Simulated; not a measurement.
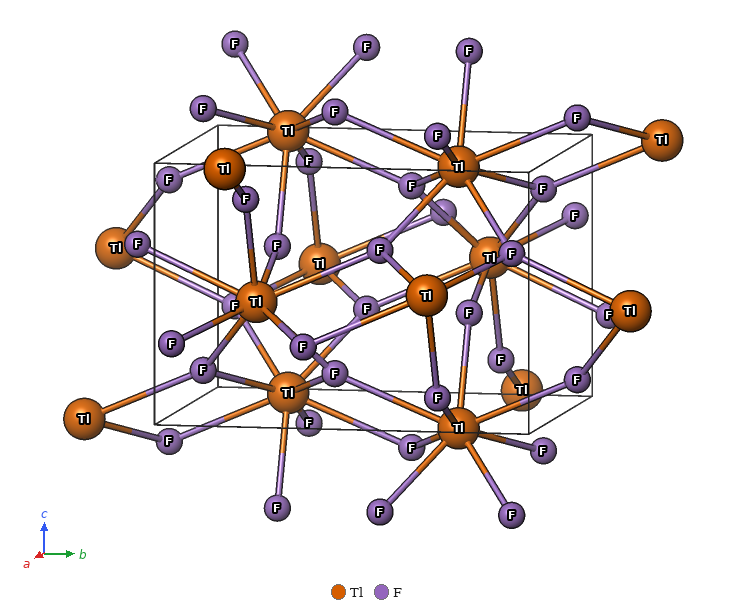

Ball-and-stick representation of a periodic structure, projected slightly off an axis. The conventional unit cell is outlined; an atom on or near a face, edge or corner is repeated at each equivalent position. Periodic images bonded to atoms of the box are shown as well.

Lattice: a = 5.825 Å, b = 7.024 Å, c = 4.851 Å, α = 90.00°, β = 90.00°, γ = 90.00°.

The composition is TlF3.

Question: Identify the space group.

Answer: Pnma (No. 62), with Tl on 4c, F on 4c and F on 8d.

Question: To which atoms is each Tl bonded?

Answer: Eight F at about 2.1 to 2.5 Å.

Question: What extended units do the bonds make?

Answer: The bonds build a three-dimensional framework.

Its origin is a structure as deposited in the Crystallography Open Database. Earlier steps of the study may have refined or changed the cell and positions. It was the input of a calculation with the program.

At this level of theory the cell isn't at rest (compressed, at 9 GPa and force components up to 0.8 eV/Å), so its distances can differ from those at equilibrium, the more so the softer the solid.

The PBE single point behind this (16 atoms in its input) took 12 s of wall time on one thread of Intel Xeon 6975P-C (Granite Rapids), with a peak memory of 0.67 GiB. The host was shared, so the time is rough. The program was a development build.
